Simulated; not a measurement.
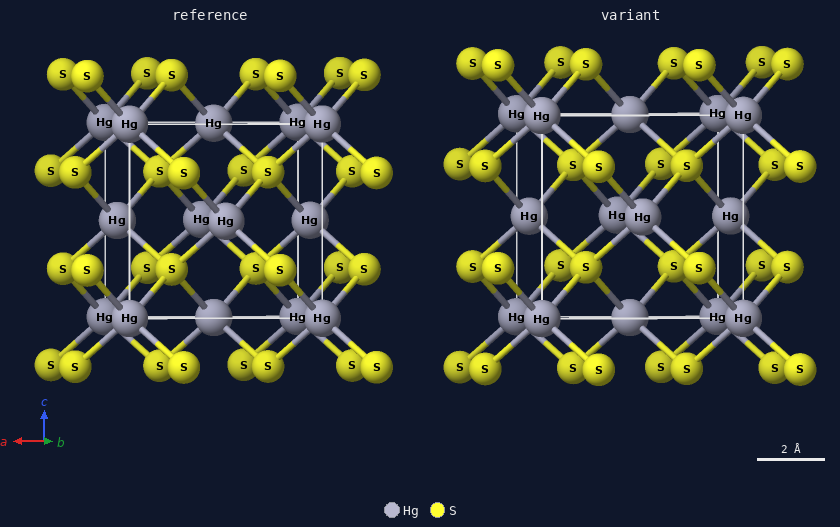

Left: a symmetric starting cell of HgS. Right: the same structure after one change, at the same scale. Style: ball-and-stick. Shown: the conventional cell (4 times the calculation's cell), from a free direction. Lengths and directions refer to the drawn axes.

Theory: DFT r2SCAN, scalar-relativistic, plane waves, PAW. (plane-wave cutoff 500 eV; k-point mesh 12 × 12 × 12; occupations gaussian; smearing width 0.1 eV; no spin polarisation)

Q: What distinguishes the right structure from the left one?

A: All lengths are scaled by +4.5 % (volume +14.0 %), the atoms keeping their fractional coordinates. No relaxation follows. The starting cell wasn't computed here and needn't be at equilibrium, so the pressure needn't be due to the change alone.

Q: And its effect?

A: The pressure is −4.4 GPa (not all of it need come from the change, since the unchanged cell can be under pressure at this level too). All forces vanish by symmetry. Some distances before and after: Hg–S 2.537 → 2.650 Å. The space group stays F-43m (No. 216).

Timing: the r2SCAN single point behind this (2 atoms in its input) needed 26 s of wall time on one thread (processor not recorded). Launch command: `dft run input.yaml --threads 1 --pin off --max-ram 1331MiB --backend cpu --events-out ev --progress --plain --runs-dir out`. The program was a development build.
